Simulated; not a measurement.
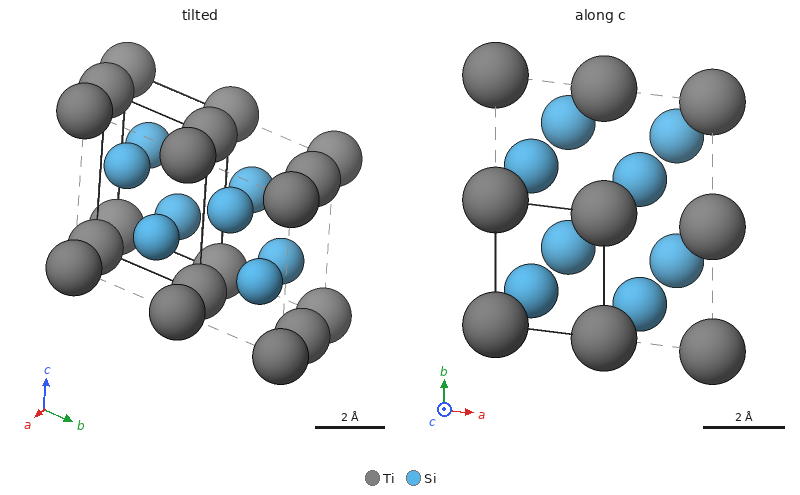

The structure above is drawn in spheres-only style and viewed slightly off an axis and along the c axis. The picture spans 2×2×1 cells, one unit cell being drawn with solid lines.

TiSi2, a = 2.87 Å, b = 3.31 Å, c = 4.61 Å, α = 109.79°, β = 108.10°, γ = 90.27°.

Setup: unnamed code, DFT PBE, scalar-relativistic, plane waves, PAW; plane waves up to 420 eV, k-points about 0.18 Å⁻¹ apart, Gaussian smearing of 0.1 eV, no spin polarisation.

> Is the electronic structure metallic or gapped?

No gap: in this calculation bands cross the Fermi level.

> What pressure does the calculation give for this cell?

The computed pressure is 16.6 GPa (compressed: it would expand). The stress isn't hydrostatic: its largest component is 17.3 GPa in size.

Source of the structure: a structure listed in the Materials Project. The cell was then strained or its atoms displaced on purpose. A calculation with the program used it as input.

At this level of theory the cell isn't at rest (compressed, at 17 GPa and force components up to 0.8 eV/Å), so its distances can differ from those at equilibrium, the more so the softer the solid.

Time and hardware: the PBE single point behind this (3 atoms in its input) took 30 s of wall time on one thread (processor not recorded). The program was a development build.
